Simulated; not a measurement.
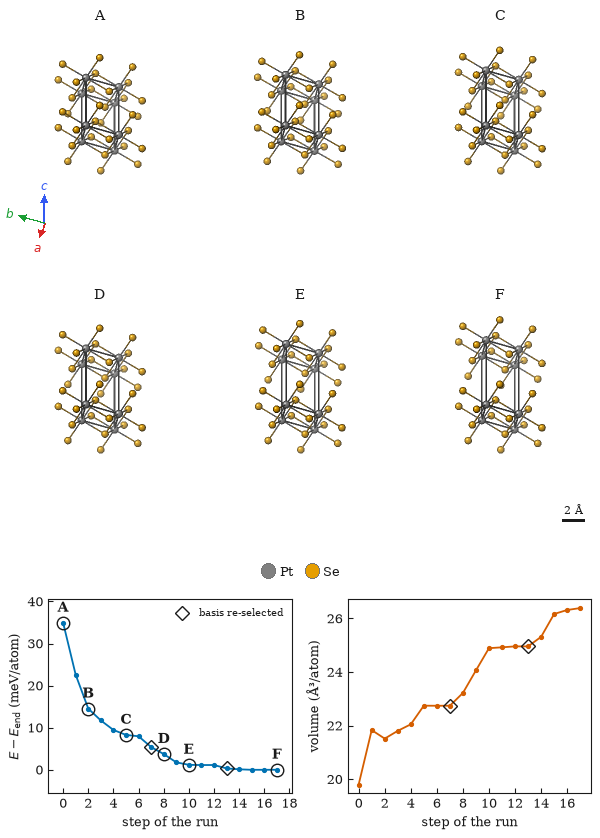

Frames of a relaxation of solid PtSe₂ (set up in P-3m1), marked on the history of the run. The picture is a ball-and-stick view of the cell of the calculation, seen from a free direction.

Case: relaxed again under DFT PBE, scalar-relativistic, plane waves, PAW.

Theory: DFT PBE, scalar-relativistic, plane waves, PAW.

Input file:
```yaml
crystal:
  lattice:
    - [3.7717024658, 0.0, 0.0]
    - [-1.8858512329, 3.2663901509, 0.0]
    - [0.0, 0.0, 4.821826371]
  atoms:
    - { symbol: Pt, position: [0.0, 0.0, 0.0] }
    - { symbol: Se, position: [0.3333333333, 0.6666666667, 0.2655437392] }
    - { symbol: Se, position: [0.6666666667, 0.3333333333, 0.7344562608] }
basis:
  ecutwfc: 420
kpoints:
  mp_grid: { grid: [12, 12, 10] }
hamiltonian:
  xc: pbe
scf:
  occupations: { method: gaussian, width: 0.1 }
output:
  forces: true
  stress: true
  eigenvalues: true
relax:
  adjacent_minimum: "off"
  f_tol: 0.005
  max_steps: 50
  cell: { stress_tol: 0.05 }
```

Command:
```bash
dft run input.yaml --threads 1 --pin off --max-ram 2560MiB --backend cpu --events-out ev --progress --plain --runs-dir out
```

What happens along the run?

The run was cut off at its time limit before it had confirmed the relaxation, so the last structure need not be the relaxed one. The largest moves relative to the cell, 0.42 Å, are those of Se2 and Se3. Se2 goes along −c. Pt stays in place. The volume changes by +33.3 %, with a = b 3.772 → 3.752 Å (−0.5 %), c 4.822 → 6.494 Å (+34.7 %). Near-neighbour distances that change, for instance: Se2–Se3 3.139 → 4.444 Å. The space group stays P-3m1 (No. 164). The energy falls by 34.9 meV per atom in 15 accepted moves (17 points after the start). The largest force component goes from 0.02 to 0.00063 eV/Å. The pressure goes from 4.01 to 0.00 GPa. The SCF was repeated twice at an unchanged geometry on a basis and grid sized afresh for the cell, which shifted the energy by 2.6 meV per atom at most. From step 0 to 2: Se atoms move most (0.09 Å), volume +8.7 %, energy −20.4 meV per atom. From step 2 to 5: Se atoms move most (0.08 Å), volume +5.7 %, energy −6.2 meV per atom. From step 5 to 8: Se atoms move most (0.02 Å), volume +2.1 %, energy −4.6 meV per atom. From step 8 to 10: Se atoms move most (0.10 Å), volume +7.2 %, energy −2.6 meV per atom. From step 10 to 17: Se atoms move most (0.08 Å), volume +6.0 %, energy −1.2 meV per atom.
